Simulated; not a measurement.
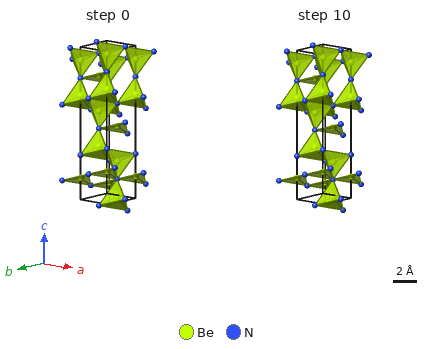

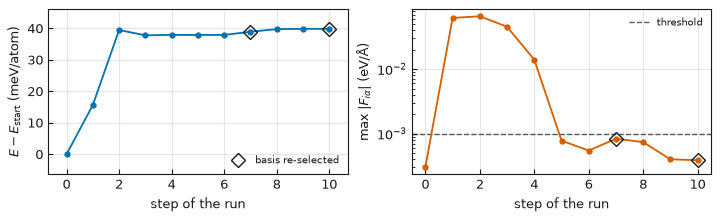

First and last geometry of a relaxation of a crystal of Be3N2 (set up in R3m), with the history of the run. Style: polyhedral. Shown: the conventional cell (3 times the calculation's cell), from a free direction. Lengths and directions refer to the drawn axes.

Case: relaxed at 25 GPa.

These are results of DFT PBEsol, scalar-relativistic, plane waves, PAW, not measurements.

Input file:
```yaml
crystal:
  lattice:
    - [1.4024464416, 0.8097028306, 4.7872651421]
    - [-1.4024464416, 0.8097028306, 4.7872651421]
    - [0.0, -1.6194056612, 4.7872651421]
  atoms:
    - { symbol: Be, position: [0.8584646146, 0.8584646146, 0.8584646146] }
    - { symbol: Be, position: [0.3178881823, 0.3178881823, 0.3178881823] }
    - { symbol: Be, position: [0.0888532628, 0.0888532628, 0.0888532628] }
    - { symbol: "N", position: [0.204331078, 0.204331078, 0.204331078] }
    - { symbol: "N", position: [0.7085628622, 0.7085628622, 0.7085628622] }
basis:
  ecutwfc: 420
kpoints:
  mp_grid: { grid: [9, 9, 9] }
hamiltonian:
  xc: pbesol
scf:
  occupations: { method: fixed }
output:
  forces: true
  stress: true
  eigenvalues: true
relax:
  adjacent_minimum: "off"
  f_tol: 0.001
  max_steps: 60
  cell: { stress_tol: 0.02, p_target: 25.0 }
```

**What do the curves and the structures tell?**

It converged. Over 8 accepted moves (10 points after the start) the energy rises by 39.9 meV per atom. With the target pressure of 25 GPa, the enthalpy E + pV changes by −22.0 meV per atom. Largest force component: 0.00031 eV/Å at the start, 0.00039 eV/Å at the end. The pressure goes from 7.99 to 25.00 GPa. The SCF was repeated twice at an unchanged geometry on a basis and grid sized afresh for the cell, which shifted the energy by 1.0 meV per atom at most. The largest move relative to the cell is that of Be1, 0.011 Å along +c. By element the largest moves are Be 0.011 Å, N 0.004 Å. Cell: a = b 2.805 → 2.751 Å (−1.9 %), c 14.362 → 14.020 Å (−2.4 %). Volume −6.1 %. Some distances before and after: Be2–N5 1.817 → 1.778 Å, Be2–N4 1.631 → 1.595 Å, Be3–N5 1.754 → 1.718 Å, Be3–N4 1.658 → 1.624 Å. The space group stays R3m (No. 160). The run took roughly 23 core-seconds on a shared host.
